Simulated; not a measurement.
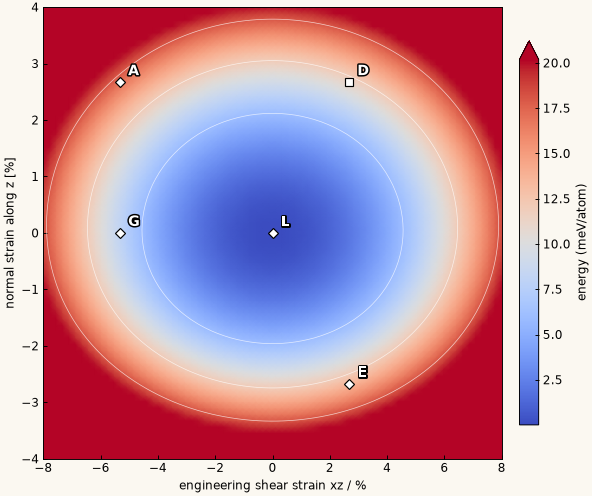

ZrPbO₃ (Pm-3m, No. 221; 5 atoms in the cell). The energy is mapped over two homogeneous strains (x, y and z along the cube axes). First axis: engineering shear strain xz. Second axis: normal strain along z. Nothing is relaxed (symmetry fixes all fractional coordinates). The grid has 7 × 7 points; 28 points were computed and 21 follow by symmetry. Points are written as (first, second). All energies are given in meV/atom relative to the lowest grid point. Computed with an electronic-structure code, DFT PBEsol, scalar-relativistic, plane waves, PAW. Settings: cutoff 520 eV, k-mesh 8×8×8, gaussian smearing 0.05 eV, no spin polarisation.

In the figure: a smooth colour map with a few white contour lines, one colour for all values above the top of the scale, lettered points. Between grid points the surface is interpolated.

Is D the lowest point of the computed grid?

Answer. No. D lies 11.3 meV/atom above the lowest grid point, which is at (0.0 %, 0.00 %).

Which space group has the cell at each letter?

Answer. A: P2/m; D: P2/m; E: P2/m; G: Cmmm; L: Pm-3m.

Rank the lettered points by energy, lowest first.

Answer. L (0.0 meV/atom), G (8.2 meV/atom), D (11.3 meV/atom), E (13.5 meV/atom), A (17.0 meV/atom).

The run behind this (5 atoms in its input) took 18 min of wall time on one thread of Arm Neoverse N1. Command: `dft run input.yaml --threads 1 --pin off --max-ram 2048MiB --backend cpu --events-out ev --progress --plain --runs-dir out`. The host was shared, so the time is rough. The program was a development build.
